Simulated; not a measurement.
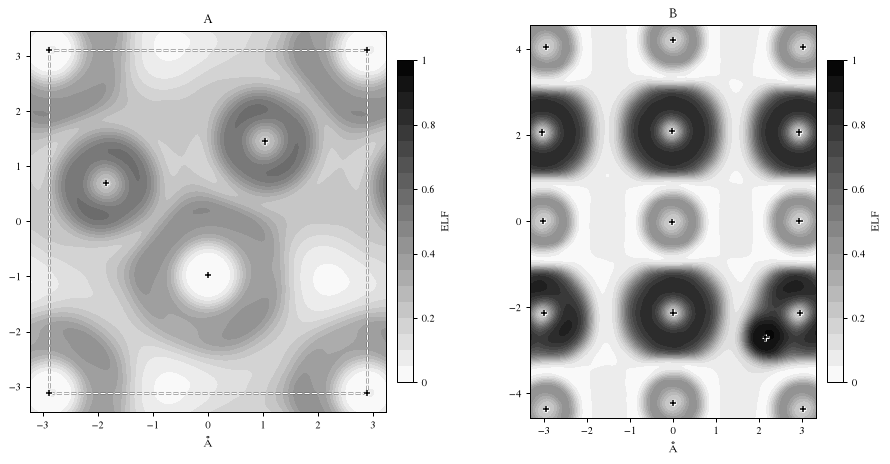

The electron localisation function of 2 systems, each on a plane through atoms (crosses mark nuclei in the plane).

These are results of DFT PBEsol, scalar-relativistic, plane waves, PAW, not measurements.

System 1: GePd, the (010) plane of the conventional cell. Space group Pnma.

```cif
data_structure
_symmetry_space_group_name_H-M 'P 1'
_symmetry_Int_Tables_number 1
_cell_length_a 5.7698
_cell_length_b 3.5225
_cell_length_c 6.2264
_cell_angle_alpha 90.000
_cell_angle_beta 90.000
_cell_angle_gamma 90.000
_cell_volume 126.55
loop_
_atom_site_label
_atom_site_type_symbol
_atom_site_fract_x
_atom_site_fract_y
_atom_site_fract_z
_atom_site_occupancy
Ge1 Ge 0.81543 0.75000 0.57806 1
Ge2 Ge 0.18457 0.25000 0.42194 1
Ge3 Ge 0.68457 0.25000 0.07806 1
Ge4 Ge 0.31543 0.75000 0.92194 1
Pd1 Pd 0.99488 0.75000 0.18916 1
Pd2 Pd 0.00512 0.25000 0.81084 1
Pd3 Pd 0.50512 0.25000 0.68916 1
Pd4 Pd 0.49488 0.75000 0.31084 1
```

System 2: Mg8HO8 (cell charge +1, with a compensating background) (cell with a defect), the (101̄) plane of the calculation cell. 

```cif
data_structure
_symmetry_space_group_name_H-M 'P 1'
_symmetry_Int_Tables_number 1
_cell_length_a 5.9596
_cell_length_b 5.9596
_cell_length_c 5.9596
_cell_angle_alpha 60.000
_cell_angle_beta 60.000
_cell_angle_gamma 60.000
_cell_volume 149.67
loop_
_atom_site_label
_atom_site_type_symbol
_atom_site_fract_x
_atom_site_fract_y
_atom_site_fract_z
_atom_site_occupancy
Mg1 Mg 0.98010 0.48088 0.52323 1
Mg2 Mg 0.98916 0.00087 0.50133 1
Mg3 Mg 0.99850 0.49927 0.99973 1
Mg4 Mg 0.98011 0.02276 0.98135 1
Mg5 Mg 0.50009 0.48994 0.50133 1
Mg6 Mg 0.49661 0.99739 0.49785 1
Mg7 Mg 0.52202 0.48088 0.98134 1
Mg8 Mg 0.50009 0.00087 0.99041 1
O1 O 0.24601 0.74679 0.24724 1
O2 O 0.24706 0.25197 0.24830 1
O3 O 0.24706 0.74784 0.75242 1
O4 O 0.24392 0.24838 0.74884 1
O5 O 0.75118 0.74783 0.24830 1
O6 O 0.74760 0.24837 0.24515 1
O7 O 0.74761 0.74469 0.74883 1
O8 O 0.74347 0.24424 0.74471 1
H1 H 0.17830 0.67903 0.17951 1
```

> Match each panel to its system.

Panel A is system 1, GePd: the plane holds Ge and Pd. Ge–Pd (2.49 Å): the ELF is about 0.35 at the midpoint; no localised pair shows between them. Panel B is system 2, Mg8HO8: the plane holds Mg, O and H. O–H (0.99 Å): the ELF climbs to about 0.95 towards the hydrogen, as it does in any bond to H (a covalent bond by its length).

Wall time of the runs: PBEsol relaxation (17 atoms), 16 s on 4 threads; PBEsol cell relaxation (8 atoms), 72 s on 2 threads. They ran on virtual AMD Turin (Zen 5). Launch command of the longer: `dft run input.yaml --threads 2 --pin off --max-ram 5120MiB --backend cpu --events-out ev --progress --plain --runs-dir out`. This isn't a like-for-like benchmark. The hosts were shared, so the times are rough. The program was a development build.
